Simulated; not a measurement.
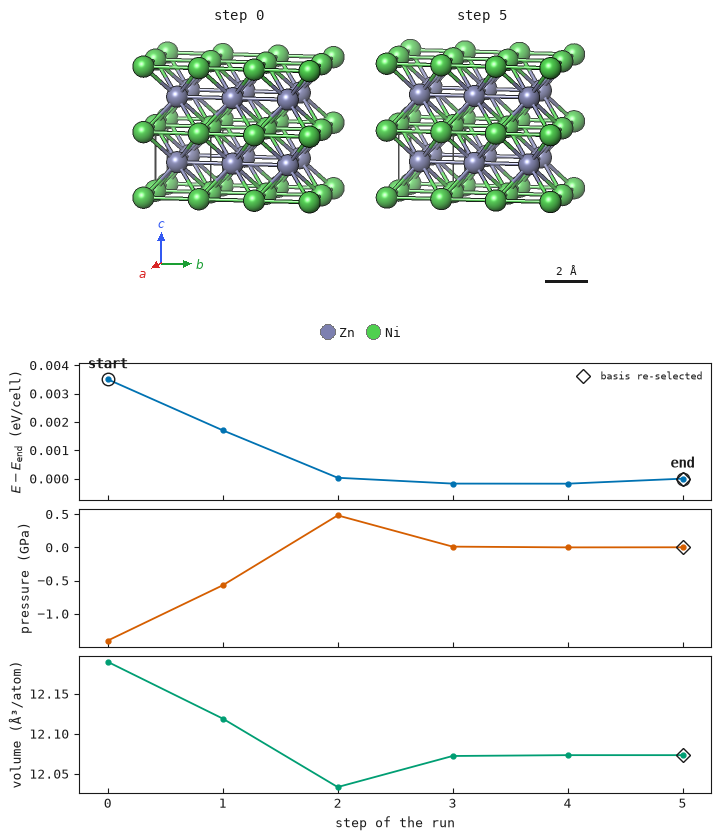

First and last geometry of a relaxation of crystalline ZnNi (set up in P4/mmm), with the history of the run. Style: ball-and-stick. Shown: the cell of the calculation, repeated 2 × 3 × 2 with one cell outlined, slightly off an axis.

These are results of DFT PBE, scalar-relativistic, plane waves, PAW, not measurements.

Input file:
```yaml
crystal:
  lattice:
    - [2.7541809127, 0.0, 0.0]
    - [0.0, 2.7541809127, 0.0]
    - [0.0, 0.0, 3.214]
  atoms:
    - { symbol: Zn, position: [0.5, 0.5, 0.5] }
    - { symbol: Ni, position: [0.0, 0.0, 0.0] }
basis:
  ecutwfc: 420
kpoints:
  mp_grid: { grid: [16, 16, 14] }
hamiltonian:
  xc: pbe
scf:
  occupations: { method: gaussian, width: 0.1 }
output:
  forces: true
  stress: true
  eigenvalues: true
  write_density: true
  write_potential: true
  elf: true
  volumetric_format: npy
relax:
  adjacent_minimum: "off"
  f_tol: 0.005
  max_steps: 80
  cell: { stress_tol: 0.05 }
```

Launched with:
```bash
dft run input.yaml --threads 2 --pin off --max-ram 5120MiB --backend cpu --events-out ev --progress --plain --runs-dir out
```

Q: Read the history and describe the run.

A: It converged. No atom moves by more than 0.005 Å relative to the cell. The volume changes by −1.0 %, with a = b 2.754 → 2.713 Å (−1.5 %), c 3.214 → 3.280 Å (+2.0 %). Some distances before and after: Ni2–Ni2 2.754 → 2.713 Å, Zn1–Zn1 2.754 → 2.713 Å. The space group stays P4/mmm (No. 123). The energy falls by 3.5 meV per cell of the calculation in 4 accepted moves (5 points after the start). All forces vanish by symmetry, so only the cell relaxes. Pressure: −1.40 GPa at the start and 0.00 GPa at the end. The SCF was repeated once at an unchanged geometry on a basis and grid sized afresh for the cell, which shifted the energy by 0.2 meV per cell of the calculation at most. Cost: 56 s on 2 threads of Arm Neoverse N1, on a shared host, peak memory 0.46 GiB.
